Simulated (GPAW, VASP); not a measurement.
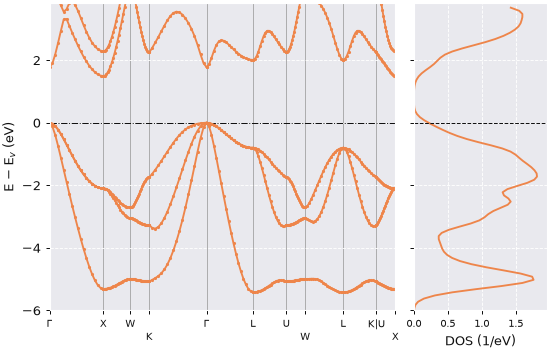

Band structure and density of states. Energies are counted from the top of the valence band. The DOS curve is built from the levels of the k mesh with Gaussians 0.55 eV wide, which also blur the band edges; ripples of that width can come from the mesh.

Which system does the plot belong to?
A. zincblende AlAs, space group F-43m (No. 216), 2 atoms in the primitive cell (cubic a = 5.728 Å); PBE
B. NaFeO2, space group R-3m, 4 atoms in the primitive cell (a = 3.018 Å, c = 16.011 Å (hexagonal axes)); AM05
C. rocksalt PbSe, space group Fm-3m, 2 atoms in the primitive cell (cubic a = 6.121 Å); MS2+SOC
D. cubic perovskite-type SrCoO3, space group Pm-3m (No. 221), 5 atoms in the cell (cubic a = 3.848 Å); PBE+U

Answer. A. A semiconductor. The gap along this path is 1.49 eV and indirect, from the valence-band top at Γ to the conduction-band bottom at X; the smallest direct gap is 1.78 eV, at Γ. Three bands meet at the valence-band top at Γ: it is triply degenerate (spin aside). The direct gaps are 3.99 eV at K, 3.99 eV at U and 3.59 eV at X. A face-centred cubic lattice: the path Γ–X–W–K–Γ–L–U–W–L–K|U–X runs through the special points of its Brillouin zone.

Computed with VASP 6.6.1: PBE, VASP PAW PBE potentials, release 64 (Al, As), no spin polarisation, no spin-orbit coupling, 8×8×8 k mesh, 520 eV cutoff, Gaussian smearing of 0.02 eV.

Spin-orbit coupling is left out, which matters for As. LDA, GGA and most meta-GGA functionals understate gaps. The cell was derived from a database entry in an earlier step, so it needn't be the measured one.

Wall times: MS2 band structure in GPAW (2 atoms), 2.2 min on one thread. They ran on various AMD EPYC, Arm Neoverse and Intel Xeon processors. The hosts were shared with other jobs.
